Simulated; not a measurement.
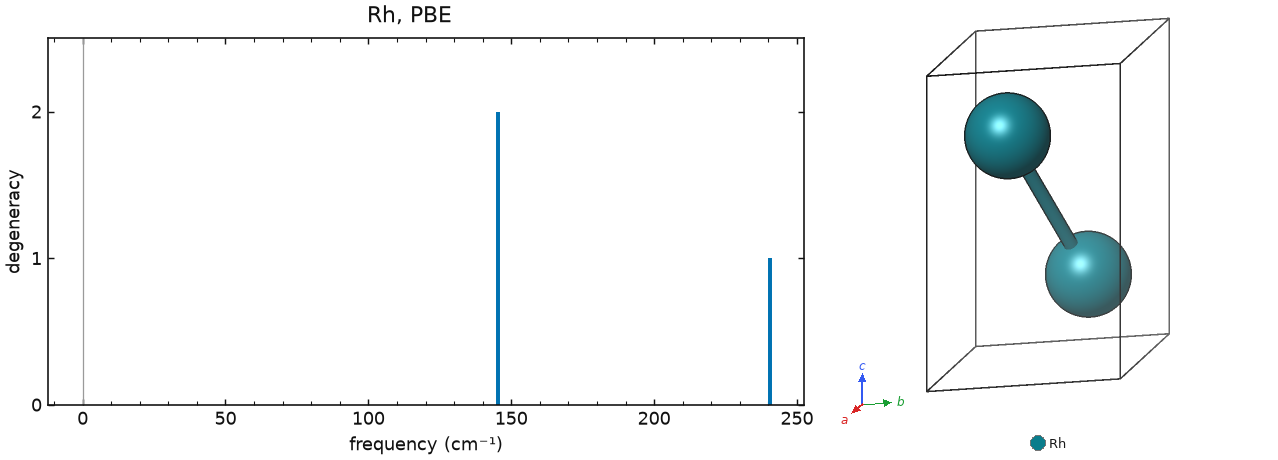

The plot gives the computed zone-centre optical phonon frequencies (the three acoustic modes are left out) for Rh, space group P6_3/mmc (No. 194). The conventional cell is drawn beside the plot.

Structure:
```
CELL_PARAMETERS angstrom
2.71744 0.00000 0.00000
-1.35872 2.35337 0.00000
0.00000 0.00000 4.37706
ATOMIC_POSITIONS crystal
Rh 0.66667 0.33333 0.75000
Rh 0.33333 0.66667 0.25000
```

Method: harmonic phonon frequencies at the zone centre with atoms at rest in the given cell, without the long-range term of polar modes, the three translations left out, imaginary frequencies are negative; plane waves with PAW datasets, Γ-centred k mesh. Level: PBE, no spin polarisation.

wave cutoff 420 eV; k mesh 18×18×10; occupations Fermi–Dirac; smearing width 0.15 eV; pressure 3 GPa; phonon method linear response.

Q: What do the frequencies say about stability?

A: No frequency is imaginary, so the structure is stable to these displacements (zone-boundary modes weren't tested here).

Q: Where does the highest mode lie?

A: The highest mode lies at 240.4 cm⁻¹.

Q: List the optical modes with their degeneracies.

A: 145.2 (×2), 240.4 cm⁻¹.

Keep in mind: metal sensitive to the k mesh.

The PBE phonon run behind this took 38 s of wall time on one thread of AMD EPYC 9R45 (Zen 5), with a peak memory of 1.3 GiB. The command was `dft run input.yaml --threads 1 --pin off --max-ram 3072MiB --backend cpu --events-out ev --progress --plain --runs-dir out`. The host was shared with other jobs. The program was a development build.
